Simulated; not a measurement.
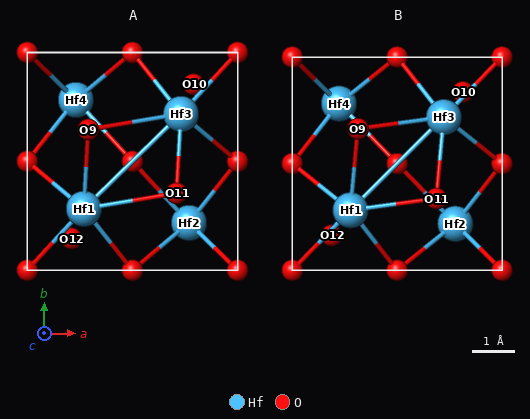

Two geometries of a crystal of HfO$_{2}$ (built on the database structure type), drawn at one scale. One is the start of a relaxation, the other its converged end. Style: ball-and-stick. Shown: the cell of the calculation, along the c axis.

Computed with an electronic-structure code, DFT, PBE, plane waves, PAW. (plane-wave cutoff 420 eV; k-point mesh 6 × 6 × 6; occupations fermi dirac; smearing width 0.02 eV; no spin polarisation; cell and atoms relaxed; force threshold 0.005 eV/Å)

### Which geometry has the lower energy?

Structure A is the relaxed one. The largest moves relative to the cell, 0.15 Å, are those of O atoms. Largest moves by element: O 0.15 Å, Hf 0.04 Å. The volume changes by +4.3 %, with a 5.080 → 5.094 Å (+0.3 %), b 5.165 → 5.276 Å (+2.2 %), c 4.891 → 4.980 Å (+1.8 %). Near-neighbour distances that change, for instance: Hf–O 2.253 → 2.433 Å, Hf–Hf 3.193 → 3.289 Å, Hf–Hf 3.423 → 3.486 Å, Hf–O 2.150 → 2.196 Å. Bond angles that change, for instance: Hf–O–Hf 120.7° → 114.0°, Hf–O–Hf 128.0° → 133.9°, Hf–O–Hf 114.2° → 109.0°. The space group stays P2_12_12 (No. 18). The energy falls by 12.7 meV per atom in 13 accepted moves (19 points after the start). Largest force component: 0.17 eV/Å at the start, 0.0036 eV/Å at the end. Pressure: 9.95 GPa at the start and 0.01 GPa at the end. The line search rejected the trial steps at points 6, 8, 10, 15 of the run, counted from 0. The SCF was repeated twice at an unchanged geometry on a basis and grid sized afresh for the cell, which shifted the energy by 2.8 meV per atom at most.

Time and hardware: the PBE relaxation behind this (12 atoms in its input) took 32 s of wall time on one NVIDIA H100 GPU, with 2 threads of AMD EPYC 7R13 (Zen 3). The host was shared, and the program was a development build.
